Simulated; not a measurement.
## Electronic structure of AlSb in real space

```xyz
8
Lattice="6.2066 0.0000 0.0000 0.0000 0.0000 -6.2066 0.0000 6.2066 0.0000" Properties=species:S:1:pos:R:3 pbc="T T T"
Sb    3.1033    0.0000   -3.1033
Sb    0.0000    3.1033   -3.1033
Sb    0.0000    0.0000    0.0000
Sb    3.1033    3.1033    0.0000
Al    1.5517    1.5517   -4.6550
Al    4.6550    4.6550   -4.6550
Al    4.6550    1.5517   -1.5517
Al    1.5517    4.6550   -1.5517
```

Space group F-43m; computed pressure about −2 GPa in this cell.

Computed with an electronic-structure code Kohn-Sham DFT of a periodic cell, LDA, spin-orbit coupling, built-in PAW.

In a PAW calculation such maps are meaningful between the atoms, not at the nuclei.

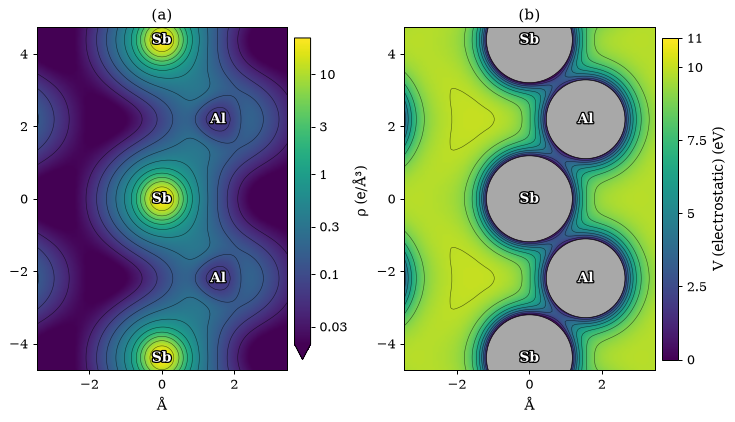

Figure 1. (a) valence pseudo-density; (b) electrostatic potential energy of an electron on the (101) plane of the conventional cell. Grey discs cover the atomic cores in the potential map.

**What does the map show?**

- The plane passes through Sb and Al nuclei.
- Al–Sb (2.69 Å): the density is about 0.39 e/Å³ at the midpoint.
- Between the atoms the lowest density in this plane is 0.01 e/Å³.
- Outside the cores the potential energy rises away from the atoms and is highest about 2.7 Å from the nearest atoms; its zero is arbitrary.

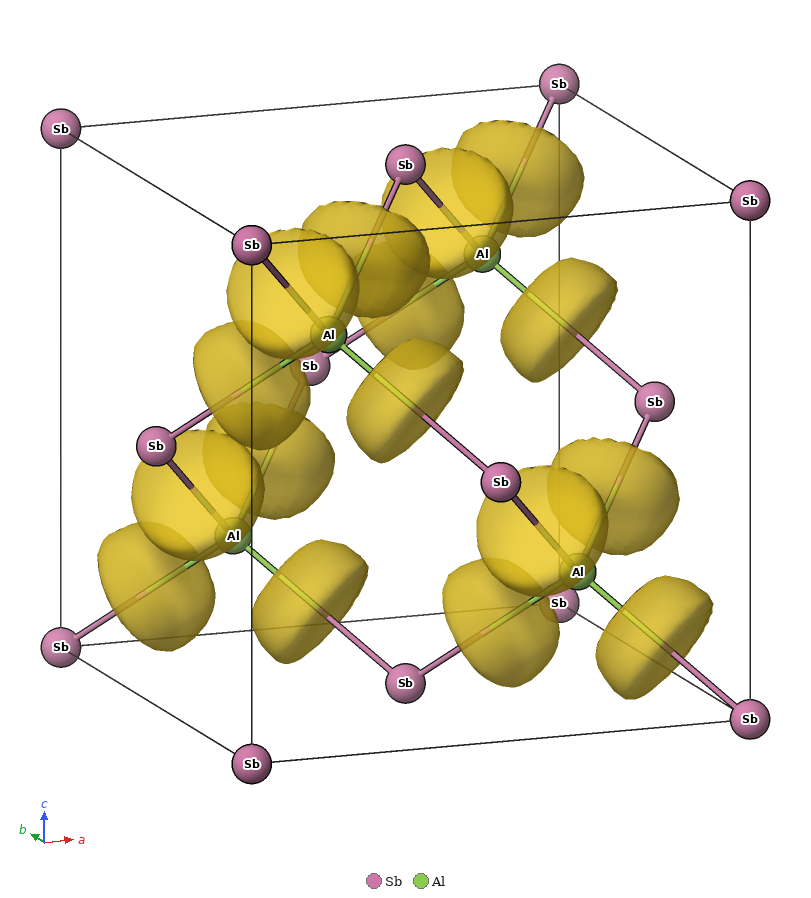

Figure 2. Isosurface of the electron localisation function at 0.7 (yellow), seen slightly off an axis. Only the valence region is drawn (cores and ρ < 0.01 e/Å³ removed). Sticks mark near contacts.

**Where are the electrons localised?**

At this value the surface marks out 16 regions between bonded Al–Sb atoms (shared pairs), counted in one cell of 8 atoms. Regions shared between cells count once.


Al–Sb (2.69 Å): the ELF peaks at about 0.90 between the atoms; a covalent bond.

**Does the calculation give a band gap?**

It is gapped, with a Kohn–Sham gap of 0.95 eV on the k-point mesh, an upper bound to the gap of this method.

Timing: the LDA single point with spin-orbit coupling behind this (2 atoms in its input) took 7.1 s (wall time) on 2 threads of Arm Neoverse V1, with a peak memory of 0.43 GiB. Launch command: `dft run input.yaml --threads 2 --pin off --max-ram 5120MiB --backend cpu --events-out ev --progress --plain --runs-dir out`. The host was shared with other jobs. The program was a development build.
